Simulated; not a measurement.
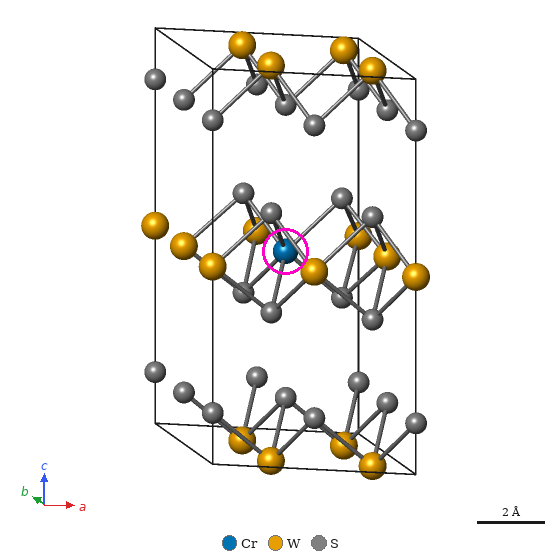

Shown here is a ball-and-stick view of the crystal, taken slightly off an axis. The supercell is outlined; an atom on or near a face, edge or corner is repeated at each equivalent position. The host is WS$_{2}$, in a cell of 24 sites, and the cell is neutral. A ring marks the defect's site.

Spot the defect.

Chromium on a tungsten site (a substitutional impurity). It is bonded to six S in a trigonal prismatic arrangement at about 2.3 Å. Some metal-metal contacts may not be counted.

Run with an electronic-structure code, DFT PBE+D3(BJ), scalar-relativistic, plane waves, PAW and these settings: plane-wave cutoff 420 eV, k-grid 3×3×2, Gaussian smearing of 0.01 eV, collinear spins.

Does the calculation give a net moment?

No net moment in this solution.

The atoms were relaxed in the host's cell with DFT PBE+D3(BJ), scalar-relativistic, plane waves, PAW.

Timing: the PBE+D3(BJ) relaxation behind this (24 atoms in its input) needed 7.5 min on 4 threads of AMD EPYC 7R43 (Zen 3), with a peak memory of 1.8 GiB. The machine was shared with other jobs. The program was a development build.
